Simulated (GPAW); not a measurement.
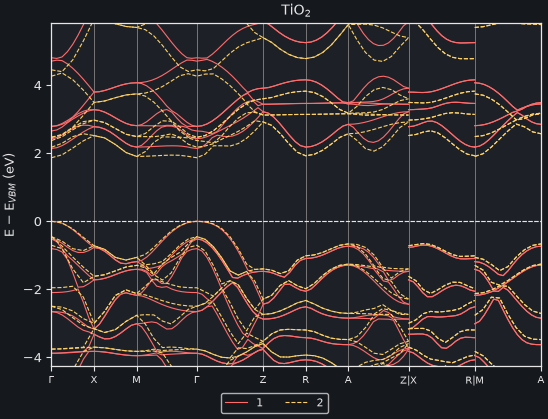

Band structures of rutile TiO2, space group P4_2/mnm, 6 atoms in the cell (a = 4.600 Å, c = 2.959 Å (tetragonal axes)), by two methods on the same cell. Each is counted from its own valence-band top.

Which curve is which? The methods: BEEF-vdW, M06-L.

Answer. 1 is M06-L; 2 is BEEF-vdW. M06-L gives a gap of 2.14 eV along the path and BEEF-vdW gives a gap of 1.87 eV along the path.

Settings. M06-L: GPAW PAW data sets (gpaw-data 1.2.1), no spin polarisation, no spin-orbit coupling, 4×4×6 k mesh, 800 eV cutoff, Fermi-Dirac smearing of 0.05 eV (GPAW 26.7.0). BEEF-vdW: GPAW PAW data sets (gpaw-data 1.2.1), no spin polarisation, no spin-orbit coupling, 4×4×6 k mesh, 800 eV cutoff, Fermi-Dirac smearing of 0.05 eV (GPAW 26.7.0).

The k mesh is coarse. The PAW data sets were made with another functional. The cell is a database's computed one. LDA, GGA and most meta-GGA functionals understate gaps.

Wall times with 6 atoms in the input: BEEF-vdW band structure, 2.8 min on one thread of Arm Neoverse V1; M06-L band structure, 10 min on one thread of Intel Xeon Platinum 8488C (Sapphire Rapids). Each time covers all that its run computed. The hosts were shared, so the times are rough.
